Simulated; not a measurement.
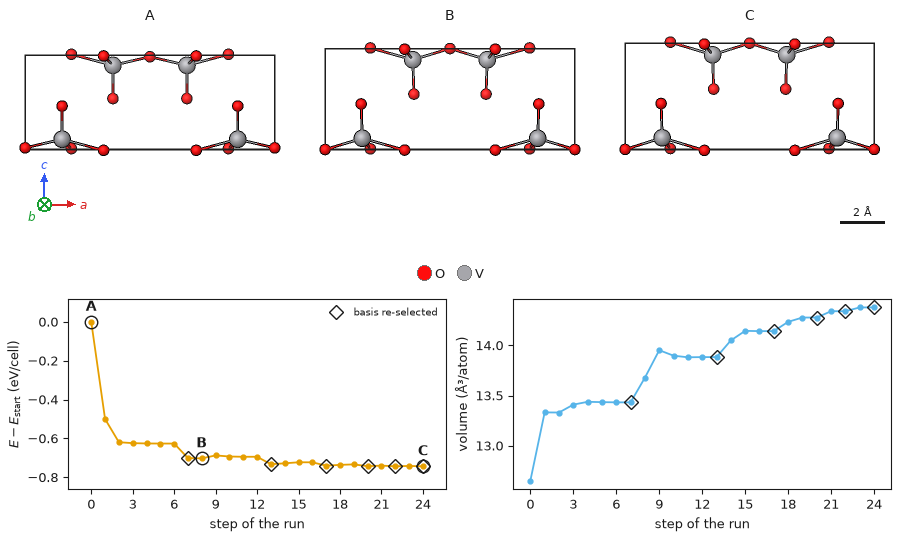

Frames of a relaxation of crystalline V2O5 (set up in Pmmn), marked on the history of the run. Style: ball-and-stick. Shown: the cell of the calculation, along the b axis.

The start goes back to a measured structure.

Theory: DFT, PAW plane waves, PBE+U.

The input:
```yaml
crystal:
  lattice:
    - [11.498, 0.0, 0.0]
    - [0.0, 3.545, 0.0]
    - [0.0, 0.0, 4.345]
  atoms:
    - { symbol: O, position: [0.3145, 0.0, 0.991], spin: 0.0 }
    - { symbol: O, position: [0.6855, 0.0, 0.991], spin: 0.0 }
    - { symbol: O, position: [0.8145, 0.5, 0.009], spin: 0.0 }
    - { symbol: O, position: [0.1855, 0.5, 0.009], spin: 0.0 }
    - { symbol: O, position: [0.0, 0.0, 0.017], spin: 0.0 }
    - { symbol: O, position: [0.5, 0.5, 0.983], spin: 0.0 }
    - { symbol: O, position: [0.1481, 0.0, 0.4604], spin: 0.0 }
    - { symbol: O, position: [0.8519, 0.0, 0.4604], spin: 0.0 }
    - { symbol: O, position: [0.6481, 0.5, 0.5396], spin: 0.0 }
    - { symbol: O, position: [0.3519, 0.5, 0.5396], spin: 0.0 }
    - { symbol: V, position: [0.1484, 0.0, 0.1083], spin: 2.0 }
    - { symbol: V, position: [0.8516, 0.0, 0.1083], spin: 2.0 }
    - { symbol: V, position: [0.6484, 0.5, 0.8917], spin: 2.0 }
    - { symbol: V, position: [0.3516, 0.5, 0.8917], spin: 2.0 }
kpoints:
  mp_grid: { grid: [2, 5, 4], shift: [0, 0, 0] }
magnetization:
  spin_polarized: true
scf:
  occupations: { method: fermi_dirac, width: 0.1003 }
  lower_state_search: "off"
hamiltonian:
  pseudopotentials: { kind: paw }
  xc: pbe
  hubbard:
    projectors: all-electron-ortho-atomic
    sites: [{ species: V, l: d, u_eff: 1.79 }]
basis:
  ecutwfc: 420
  fft_grid_basis: typed
relax:
  max_steps: 40
  cell: { p_target: 0.0 }
output:
  forces: true
  stress: true
  eigenvalues: true
  bader: true
  populations: true
  elf: true
  write_potential: true
  volumetric_format: npy
  dos:
    e_range: [-12, 8]
    de: 0.05
    projected: { site_lists: { O: [O], V: [V] } }
  write_density: true
checkpoint:
  read: saved_state
```

Run as
```bash
dft run input.yaml --threads 2 --pin off --max-ram 4096MiB --backend cpu --events-out ev --progress --plain --runs-dir out
```

**Describe the path.**

The largest moves relative to the cell, 0.14 Å, are those of O7, O8, O9 and O10. O9 goes roughly along +c. By element the largest moves are O 0.14 Å, V 0.01 Å. Cell: a 11.498 → 11.474 Å (−0.2 %), b 3.545 → 3.582 Å (+1.0 %), c 4.345 → 4.898 Å (+12.7 %). Volume +13.7 %. Near-neighbour distances that change, for instance: O1–V11 1.977 → 2.030 Å, O10–V14 1.530 → 1.581 Å, O5–V11 1.752 → 1.790 Å, O1–V14 1.873 → 1.895 Å. Among the angles between lasting bonds that change: V11–O5–V12 153.8° → 145.2°, O3–V13–O6 152.0° → 146.0°, O3–V13–O9 105.1° → 108.5°. The space group stays Pmmn (No. 59). After 18 accepted moves (24 points after the start) the energy has fallen by 0.744 eV per cell of the calculation. The largest force component goes from 3.3 to 0.0028 eV/Å. Pressure: 13.62 GPa at the start and 0.01 GPa at the end. The SCF was repeated 6 times at an unchanged geometry on a basis and grid sized afresh for the cell, which shifted the energy by 74.7 meV per cell of the calculation at most. The program noted that the starting moments weren't kept. Energy changes below include the shifts from bases selected anew. From step 0 to 8: O atoms move most (0.08 Å), volume +8.1 %, energy −0.703 eV per cell of the calculation. From step 8 to 24: O atoms move most (0.09 Å), volume +5.1 %, energy −41.0 meV per cell of the calculation.

Time and hardware: the run behind this (14 atoms in its input) needed 13 min on 2 threads of Arm Neoverse V1, with a peak memory of 0.86 GiB. The host was shared with other jobs. The program was a development build.
